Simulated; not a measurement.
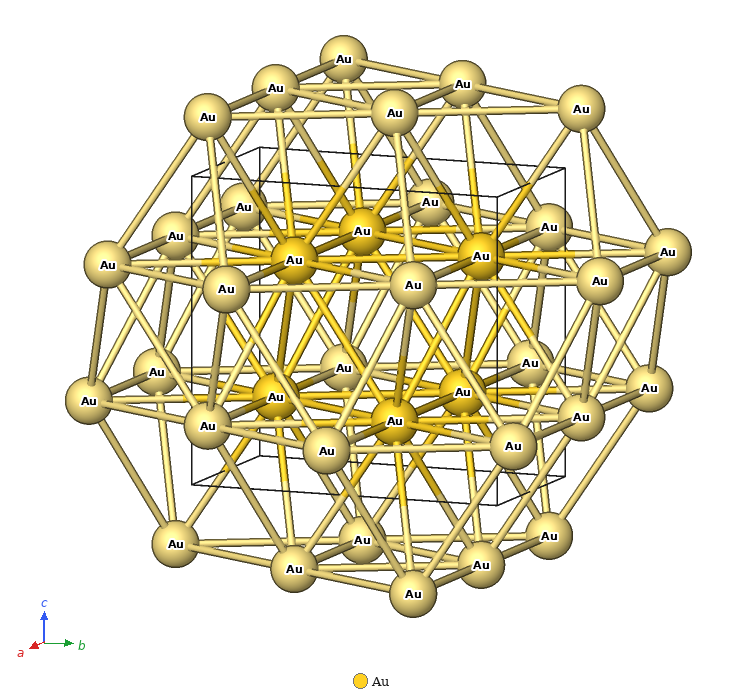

Drawn in the ball-and-stick manner and seen slightly off an axis. The lines enclose the conventional unit cell; boundary atoms appear with their images. Atoms outside the box are added where they are bonded to one inside, in fainter colours.

Au, space group Cmcm (No. 63), a = 2.865 Å, b = 5.141 Å, c = 4.892 Å, α = 90.00°, β = 90.00°, γ = 90.00°. Its origin is a structure listed in the Materials Project. Earlier steps of the study may have refined or changed the cell and positions. An electronic-structure calculation with the program was run on it.

This one geometry was computed with an electronic-structure code (DFT, plane waves, PAW) at four levels of theory: PBEsol, PBE with spin-orbit coupling, r2SCAN and PBE.

Which level gives the highest pressure at this volume, and what does that say about its equilibrium volume?

Highest: PBE (0.0 GPa), which points to the largest equilibrium volume. Lowest, with the smallest volume: PBEsol (-8.1 GPa). Levels within 0.5 GPa of each other can't be told apart.

How does the band gap change with the level of theory?

All levels give a metal.

Collect the results in a table.

| level | cutoff (eV) | k-mesh of the run's cell | gap (eV) | pressure (GPa) |
| --- | --- | --- | --- | --- |
| PBEsol | 420 | 16×16×10 | metal | -8.1 |
| PBE with spin-orbit coupling | 420 | 16×16×10 | metal | -1.5 |
| r2SCAN | 500 | 16×16×10 | metal | -3.4 |
| PBE | 420 | 16×16×10 | metal | 0.0 |

Gaps are taken on the k-mesh or band path of each run.

Wall-clock times with 2 atoms in the input: PBEsol single point, 69 s; PBE single point, 76 s; r2SCAN single point, 2.1 min; PBE single point with spin-orbit coupling, 2.8 min. They ran on one thread of Intel Xeon at 2.7 GHz. Launch command: `dft run input.yaml --threads 1 --pin off --max-ram 2560MiB --backend cpu --events-out ev --progress --plain --runs-dir out`. This isn't a like-for-like benchmark. The hosts were shared with other jobs. The program was a development build.
